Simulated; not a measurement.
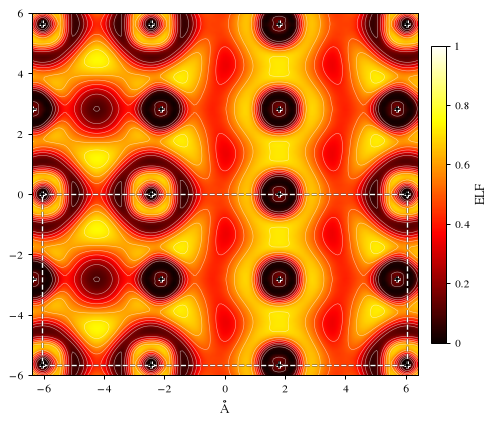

The ELF on a plane through atoms (crosses mark nuclei in the plane).

Method: DFT r2SCAN, scalar-relativistic, plane waves, PAW.

Candidates:
A. TiC, a = 4.15 Å, b = 4.15 Å, c = 4.15 Å, α = 90.00°, β = 90.00°, γ = 90.00°. Space group Fm-3m; a structure from a database of computed crystals, not necessarily the ambient phase; changed on purpose from its base cell (equal strain along all axes, cell held, atoms relaxed: -4.0 %); computed pressure about 41 GPa in this cell; computed without spin polarisation.
B. CaF₂, a = 5.44 Å, b = 5.44 Å, c = 5.44 Å, α = 90.00°, β = 90.00°, γ = 90.00°. Space group Fm-3m; a cell that goes back to a database of computed crystals (as listed there, or changed since), not necessarily the ambient phase.
C. TiAl₂, a = 3.96 Å, b = 12.09 Å, c = 4.03 Å, α = 90.00°, β = 90.00°, γ = 90.00°. Space group Cmmm; not relaxed (largest force 1.0 eV/Å); computed without spin polarisation.

### Which candidate gave the map?

Candidate C: TiAl₂ on the (101) plane of the conventional cell, which holds Ti and Al. Al–Al (2.83 Å): the ELF peaks at about 0.70 between the atoms. Ti–Al (2.84 Å): the ELF is about 0.35 at the midpoint.

Wall-clock times: r2SCAN cell relaxation (3 atoms), 19 s on one thread of Arm Neoverse V1; r2SCAN single point (2 runs, 4 to 6 atoms), 48 s to 1.7 min each on one thread of AMD EPYC 7R43 (Zen 3). The times give a sense of scale, and aren't a controlled comparison. The hosts were shared with other jobs. The program was a development build.
